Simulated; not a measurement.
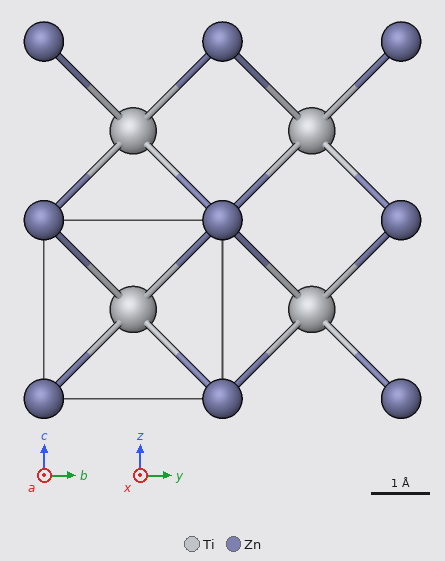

A scan of crystalline TiZn (Pm-3m): the cell is strained along y alone, with the atoms kept at their fractional coordinates. x, y and z are the Cartesian axes of the input. The picture shows the reference cell. Style: ball-and-stick. Shown: the cell of the calculation, repeated 3 × 2 × 2 with one cell outlined, along the a axis.

The calculation used an electronic-structure code, DFT PBEsol, scalar-relativistic, plane waves, PAW. Settings: plane-wave cutoff 420 eV; k-point mesh 16 × 16 × 16; occupations gaussian; smearing width 0.15 eV; no spin polarisation. Energies (free energies at the smearing named) are counted from the cell as listed in its source, which wasn't relaxed.

```
CELL_PARAMETERS angstrom
3.12375 0.00000 0.00000
0.00000 3.12375 0.00000
0.00000 0.00000 3.12375
ATOMIC_POSITIONS crystal
Ti 0.50000 0.50000 0.50000
Zn 0.00000 0.00000 0.00000
```

What energies does the calculation give (the strain: −0.020, −0.015, −0.010, 0.000, 0.005, 0.015, 0.020)?

```csv
strain,energy change (meV/atom)
−0.020,−2.6
−0.015,−2.5
−0.010,−2.0
0.000,0.0
0.005,1.5
0.015,5.4
0.020,7.8
```

Of the computed points the lowest is at the strain −0.02, −2.6 meV/atom. At the ends of the scan the energy is −2.6 meV/atom (−0.02) and 7.8 meV/atom (0.02). The unrelaxed reference is under a pressure of −2.8 GPa, which tilts the curve. The distortion takes the space group from Pm-3m to P4/mmm. At the strain −0.02 the cell of the drawing goes b 3.124 → 3.061 Å.

The computed profile:

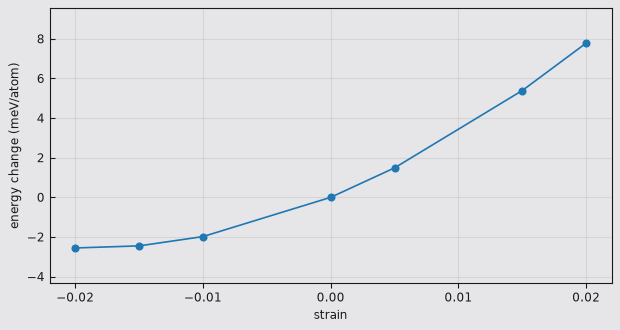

Cost: 7 of the runs behind this (PBEsol single point; inputs of 2 atoms) needed 1.7 to 4.1 s of wall time each (median 4 s), on one thread (processor not recorded). The program was a development build.
